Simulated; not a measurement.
## Single-point calculation, with input and output: ZrO2

The run: single-point calculation of ZrO2 (12 atoms in the cell). Method and program: DFT, r2SCAN, plane waves, PAW, Ueff = 1 eV on Zr d, no spin polarisation.

The structure derives from an entry of the Crystallography Open Database. Figures and captions count atoms from 1; the log counts them from 0 in places.

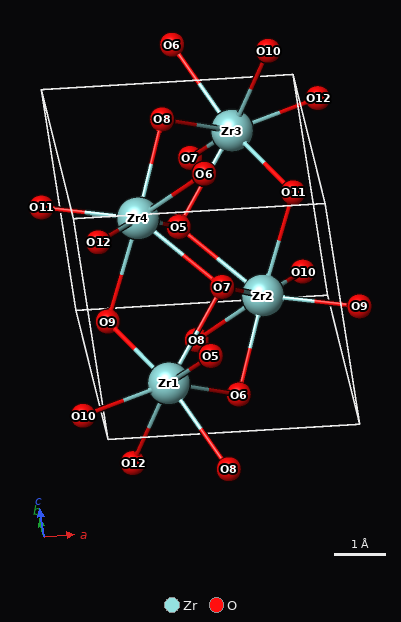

Figure 1. The input geometry (ball-and-stick view of the cell of the calculation, seen at an oblique angle; bonded neighbours outside the cell are drawn too; atoms are numbered from 1 in the order of the input). An atom can appear more than once, as a periodic image. Near neighbours in the periodic cell (some may lie outside the picture): Zr has 7 O at 2.02 to 2.20 Å; O has 4 Zr at 2.12 to 2.20 Å; O has 3 Zr at 2.02 to 2.19 Å.

**The input**
```yaml
crystal:
  lattice:
    - [5.0220361978, 0.0, 0.067278045]
    - [0.0, 5.2268113463, 0.0]
    - [-0.7584149474, 0.0, 5.0630226129]
  atoms:
    - { symbol: Zr, position: [0.2762015576, 0.0385159675, 0.2126868276] }
    - { symbol: Zr, position: [0.7237984424, 0.5385159675, 0.2873131724] }
    - { symbol: Zr, position: [0.7237984424, 0.9614840325, 0.7873131724] }
    - { symbol: Zr, position: [0.2762015576, 0.4614840325, 0.7126868276] }
    - { symbol: O, position: [0.4451002993, 0.7609401789, 0.4871622905] }
    - { symbol: O, position: [0.5548997007, 0.2609401789, 0.0128377095] }
    - { symbol: O, position: [0.5548997007, 0.2390598211, 0.5128377095] }
    - { symbol: O, position: [0.4451002993, 0.7390598211, 0.9871622905] }
    - { symbol: O, position: [0.0893299082, 0.3705375682, 0.3111021001] }
    - { symbol: O, position: [0.9106700918, 0.8705375682, 0.1888978999] }
    - { symbol: O, position: [0.9106700918, 0.6294624318, 0.6888978999] }
    - { symbol: O, position: [0.0893299082, 0.1294624318, 0.8111021001] }
  symmetry: { detect: false }
basis:
  ecutwfc: 500
kpoints:
  mp_grid: { grid: [6, 6, 6] }
hamiltonian:
  xc: r2scan
  hubbard: { sites: [{ species: Zr, l: d, u_eff: 1.0 }], double_counting: fll }
scf:
  occupations: { method: gaussian, width: 0.02 }
output:
  forces: true
  eigenvalues: true
  stress: true
```

Hardware: 4 threads of Intel Xeon @ 2.50GHz (Skylake/Cascade Lake), 189 GiB of memory available, shared host.

Launch command:
```bash
dft run input.yaml --threads 4 --pin off --max-ram 10240MiB --backend cpu --events-out ev --progress --plain --runs-dir out
```

**Log**
```
Zr: projections on atomic orbitals take those of the free atom [Ar 3d10] 4s2 4p6 4d2 5s2, of charge +0.00 (hamiltonian.pseudopotentials.projection_atoms); the dataset's partial waves leave at most 4.4e-6 of an orbital's norm unspanned inside its sphere
O: projections on atomic orbitals take those of the free atom [He] 2s2 2p4, of charge +0.00 (hamiltonian.pseudopotentials.projection_atoms); the dataset's partial waves leave at most 1.9e-8 of an orbital's norm unspanned inside its sphere
Engine: dft, x86_64-unknown-linux-gnu
Pseudopotentials: kind: paw
Pseudopotential: Zr, paw, valence charge 12, recommended cutoff 500 eV (meta_gga), Zr.paw
Pseudopotential: O, paw, valence charge 6, recommended cutoff 500 eV (meta_gga), O.paw
Functional definition: r2SCAN
  parameter k0 = 0.174
  parameter k1 = 0.065
  parameter a1 = 4.9479
  exchange = r2scan_x(k0 = k0, k1 = k1, a1 = a1)
  correlation = r2scan_c
Crystal: 12 atoms, lattice volume = 133.167 Å³
Basis set: ecut = 500 eV, 3387 PW (Γ), exchange–correlation on 160×160×160 points (64 copies of the dense FFT grid, shifted against one another)
Bands: 60, of which v1, the nominal top of the filled ones, is band 48 counted from 1 (47 counted from 0)
Symmetry: 1 space group operations
k-points: 112 of 216 (time reversal used)
Non-local potential: Zr, projectors of the file, l = 0: 3, l = 1: 2, l = 2: 2, l = 3: 2
Non-local potential: O, projectors of the file, l = 0: 2, l = 1: 2, l = 2: 1
PAW form: soft (Blöchl's): semilocal exchange-correlation on the pseudo side does not see the compensation charge
PAW frozen core: Zr, regenerated for the run's functional (the file was generated under x = pbe(κ = 0.804, μ = 0.2195149727645171), c = pbe(β = 0.06672455060314922))
PAW frozen core: O, regenerated for the run's functional (the file was generated under x = pbe(κ = 0.804, μ = 0.2195149727645171), c = pbe(β = 0.06672455060314922))
PAW one-centre angular grid: Zr, 590 points (default); XC on 160 Gauss nodes
PAW one-centre angular grid: O, 302 points (default); XC on 160 Gauss nodes
Initial density: superposition of atomic densities (chi_scale 0.1, normalization cell, long waves of neutral atoms under a Hubbard term (reshape's long-wave potential 0.01 eV rms, cloud 2.41 Å wide))
Initial wavefunctions: pseudopotential atomic-orbital guess
Functional: x = r2scan, c = r2scan; τ floored in thin density (d = 2e-4 eV/Å³)
SCF iter   1: F=—  HF=-21348.922365 eV  |F-HF|=—  |Δ(HF+E_count)|=         —  Δρ=6.94e-2  dr2=6.40e0  dr2_τ=1.44e0  ethr=3.10e-3  ⟨swp⟩=5.9  Hψ=25190  notcnv=0  defer=17
preconditioner: auto → Resta (q_TF=auto, 2.583 Å⁻¹)  ε∞=3.7  [insulator: Δε(μ)=5.081 eV  Ē_g=18.321 eV  σ=0.020 eV  W_gap=1.00  n_scr=32 (ndim 8)  ℏωp=30.2 eV  f_vac=0.000  D(μ)=0.00/eV (n_scr^D=0)  ε∞_Penn≈3.7]
SCF iter   2: F=—  HF=-21348.956364 eV  |F-HF|=—  |Δ(HF+E_count)|=   3.40e-2  Δρ=3.83e-2  dr2=1.18e0  dr2_τ=2.50e-1  ethr=3.10e-3  ⟨swp⟩=2.0  Hψ=12040  notcnv=0  defer=616
SCF iter   3: F=—  HF=-21349.315197 eV  |F-HF|=—  |Δ(HF+E_count)|=   3.59e-1  Δρ=1.59e-2  dr2=3.17e-1  dr2_τ=2.50e-2  ethr=1.23e-3  ⟨swp⟩=2.9  Hψ=9279  notcnv=0  defer=616
SCF iter   4: F=—  HF=-21349.343773 eV  |F-HF|=—  |Δ(HF+E_count)|=   2.86e-2  Δρ=2.88e-3  dr2=7.62e-3  dr2_τ=9.68e-4  ethr=3.30e-4  ⟨swp⟩=2.0  Hψ=10458  notcnv=0  defer=616
SCF iter   5: F=—  HF=-21349.346504 eV  |F-HF|=—  |Δ(HF+E_count)|=   2.73e-3  Δρ=1.61e-3  dr2=2.74e-3  dr2_τ=4.08e-4  ethr=7.94e-6  ⟨swp⟩=2.0  Hψ=10017  notcnv=0  defer=616
SCF iter   6: F=—  HF=-21349.346196 eV  |F-HF|=—  |Δ(HF+E_count)|=   3.08e-4  Δρ=3.27e-4  dr2=1.26e-4  dr2_τ=1.60e-5  ethr=2.85e-6  ⟨swp⟩=2.1  Hψ=10247  notcnv=0  defer=597
SCF iter   7: F=—  HF=-21349.346202 eV  |F-HF|=—  |Δ(HF+E_count)|=   6.54e-6  Δρ=7.11e-5  dr2=6.53e-6  dr2_τ=6.80e-7  ethr=1.32e-7  ⟨swp⟩=2.0  Hψ=9791  notcnv=0  defer=597
SCF iter   8: F=—  HF=-21349.346204 eV  |F-HF|=—  |Δ(HF+E_count)|=   2.04e-6  Δρ=1.26e-5  dr2=2.11e-7  dr2_τ=1.89e-8  ethr=6.80e-9  ⟨swp⟩=2.8  Hψ=13116  notcnv=0  defer=597
SCF iter   9: F=-21349.346204 eV  HF=-21349.346204 eV  |F-HF|=2.65e-9  |Δ(HF+E_count)|=   7.36e-8  Δρ=2.52e-6  dr2=8.64e-9  dr2_τ=6.84e-10  ethr=1.04e-10  ⟨swp⟩=11.7  Hψ=29239  notcnv=0
SCF 1 converged in 9 iterations: F = -21349.346204 eV  dr2 = 8.64e-9
  greatest PAW one-centre occupation: 0.991 electrons in one spin orbital (limit 2), on the Zr atom at site 2 (counted from 0), in its partial waves of l = 1
SCF converged after 9 iterations
Free energy (F): -21349.346204 eV
Harris-Foulkes:  -21349.346204 eV  (|F-HF|=2.65e-9)
Internal energy: -21349.346204 eV  (E = F + TS)
E sigma→0 (E₀):  -21349.346204 eV
Fermi energy:    13.358004 eV
--- Per-component energies (eV) ---
  E_band       = -354.710491
  E_kinetic    = 2770.317247
  E_local      = -4789.065565  (includes V_loc(G=0)·N_el)
  E_nonlocal   = 678.106449
  E_hartree    = 1601.313749
  E_xc         = -1225.460682
  E_vxc        = -1709.980615  (∫ρ·V_xc dr)
  E_hubbard    = 3.290729  (on-site DFT+U / exact-exchange correction)
  E_vhub       = 2.362549  (the Hubbard potential's part of the band-sum identity)
  E_paw        = -13159.757015  (= ΣΔE_a)
  E_vpaw       = -612.926934  (= ΣTr[D̂ρ^β])
  E_aug_tail   = 0.008324  (compensation charges beyond the density's cutoff)
  E_vtau       = 103.843156  (kinetic-family band-sum trace: ∫τ·v_τ [+ j·A + Jᵃ·Aᵃ] dr)
  E_ewald      = -7227.184948
  E_core_change = -0.914494  (= ΣΔE_core)
  E_smearing   = -0.000000  (= −TS)
  E_closure    = -0.000000  (closes the sum)
  Σ components = -21349.346204   (vs F -21349.346204, Δ=0.00e0)
--- Forces (eV/Å), atoms counted from 1 ---
  atom   1  Zr    -0.00446870    -0.01610456    -0.02923416
  atom   2  Zr     0.00446792    -0.01610278     0.02922967
  atom   3  Zr     0.00447782     0.01610209     0.02922908
  atom   4  Zr    -0.00447690     0.01610050    -0.02922495
  atom   5  O      0.00541619    -0.01326356     0.01128013
  atom   6  O     -0.00541708    -0.01326404    -0.01127987
  atom   7  O     -0.00541661     0.01326345    -0.01127769
  atom   8  O      0.00541742     0.01326406     0.01127736
  atom   9  O      0.04047046     0.00159835     0.00356271
  atom  10  O     -0.04047058     0.00159869    -0.00356336
  atom  11  O     -0.04047154    -0.00159791    -0.00356518
  atom  12  O      0.04047182    -0.00159789     0.00356618
  max |Σ_I F_I| component: 3.60e-6 eV/Å
--- Stress (GPa, compression-positive) ---
       10.745994      -0.000007       0.171320
       -0.000007      10.696910       0.000002
        0.171318       0.000002      10.474439
  P = ⅓ Tr σ = 10.6391 GPa (106.391 kbar)
--- Band table (eV; the first three rows and the last of 112) ---
  k-point 0: bands = ["-37.8984", "-37.8194", "-37.8062", "-37.8041", "-15.9683", "-15.9262", "-15.8689", "-15.4431", "-15.3899", "-15.2946", "-15.2342", "-15.2008", "-15.1384", "-15.1034", "-15.0493", "-14.9720", "-7.6604", "-6.6612", "-6.4392", "-6.1530", "-5.7054", "-5.5896", "-5.2584", "-5.1269", "5.9624", "6.0822", "6.6045", "6.6138", "6.6513", "7.1426", "7.8139", "7.8749", "7.8860", "8.4122", "8.4841", "8.8141", "9.1181", "9.1927", "9.1950", "9.3838", "9.5670", "10.0490", "10.0598", "10.2852", "10.3687", "10.8123", "10.8838", "10.9293", "15.7946", "16.5752", "16.8312", "16.8983", "16.9444", "17.6202", "17.7121", "17.8631", "18.0243", "18.6791", "18.7410", "19.0222"]
  k-point 1: bands = ["-37.8927", "-37.8222", "-37.8069", "-37.8068", "-15.9441", "-15.8839", "-15.8227", "-15.4806", "-15.4338", "-15.2749", "-15.2370", "-15.2058", "-15.1435", "-15.1071", "-15.0578", "-15.0281", "-7.5319", "-6.6293", "-6.4361", "-6.1552", "-5.7192", "-5.6183", "-5.3294", "-5.1457", "6.0910", "6.0920", "6.6525", "6.7314", "6.8323", "7.1699", "7.7775", "7.8258", "8.0289", "8.1069", "8.5288", "8.7145", "9.0417", "9.2061", "9.2681", "9.3698", "9.6070", "9.8278", "9.9457", "10.1618", "10.3756", "10.7567", "10.8444", "10.8702", "15.9234", "16.5500", "16.5513", "16.8714", "17.2242", "17.5993", "17.6703", "17.9897", "18.0388", "18.5933", "18.7612", "18.9926"]
  k-point 2: bands = ["-37.8769", "-37.8345", "-37.8098", "-37.8082", "-15.8610", "-15.7867", "-15.7026", "-15.5674", "-15.5405", "-15.2867", "-15.2252", "-15.2220", "-15.1681", "-15.1393", "-15.1004", "-15.0794", "-7.1896", "-6.5484", "-6.4338", "-6.3352", "-5.7089", "-5.5734", "-5.4821", "-5.2368", "6.1694", "6.3793", "6.7530", "6.9668", "7.3309", "7.3776", "7.5412", "7.7809", "7.8062", "8.2858", "8.4331", "8.4692", "8.8229", "8.9116", "9.1079", "9.3797", "9.4920", "9.6124", "9.8978", "10.0036", "10.4389", "10.6918", "10.7006", "10.8138", "16.1016", "16.3078", "16.5659", "16.7099", "17.4974", "17.5374", "17.7891", "18.0153", "18.1253", "18.4447", "18.8154", "18.9386"]
  k-point 111: bands = ["-37.8373", "-37.8373", "-37.8208", "-37.8208", "-15.9443", "-15.9443", "-15.8745", "-15.8745", "-15.2034", "-15.2034", "-15.1385", "-15.1385", "-15.1315", "-15.1315", "-15.0357", "-15.0357", "-6.8541", "-6.8541", "-6.5751", "-6.5751", "-5.4744", "-5.4744", "-5.3042", "-5.3042", "6.5950", "6.5950", "6.9223", "6.9223", "7.2118", "7.2118", "7.7270", "7.7270", "8.1856", "8.1856", "8.3384", "8.3384", "8.9683", "8.9683", "8.9922", "8.9922", "9.6463", "9.6463", "9.8778", "9.8778", "10.1301", "10.1301", "10.4735", "10.4735", "16.5848", "16.5848", "16.6667", "16.6667", "16.7956", "16.7956", "17.2776", "17.2776", "18.1998", "18.1998", "18.6821", "18.6821"]
Occupation matrices written to [file]
```

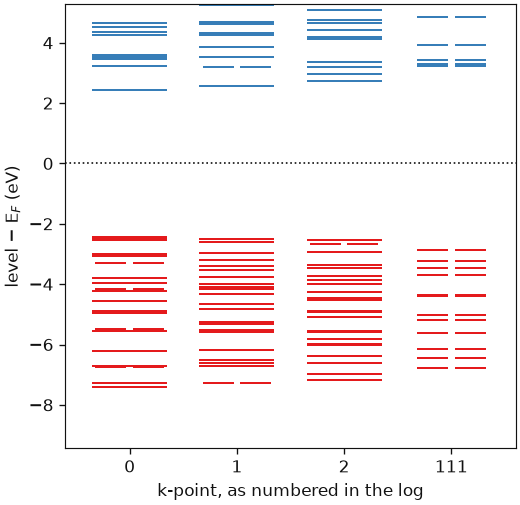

Figure 2. Kohn–Sham levels near the Fermi level (dotted) at the few k-points that the log prints; levels within 0.02 eV of each other stand side by side. Among these points the highest filled and lowest empty levels are 4.87 eV apart; the gap on the full mesh, 4.81 eV, has an edge at a point that isn't printed.

**Results in brief**

| quantity | value |
| --- | --- |
| outcome | converged |
| space group (tolerance 0.01 Å) | P2₁/c (14) |
| electrons treated | 96 |
| free energy | −21349.3462 eV |
| Fermi energy | 13.358 eV |
| gap on the k-point mesh | 4.81 eV |
| pressure | 10.64 GPa |
| largest force (length of the vector) | 0.041 eV/Å |
| wall time | 98 s (CPU time 6.1 min) |
| peak memory | 1.9 GiB |

Settings chosen away from the usual ones: hamiltonian.hubbard set to {"sites": [{"species": "Zr", "l": "d", "u_eff": 1.0}], "double_counting": "fll"}; crystal.symmetry set to {"detect": false}. The cell is under a pressure of 10.6 GPa at this level, so it is not at its equilibrium volume.
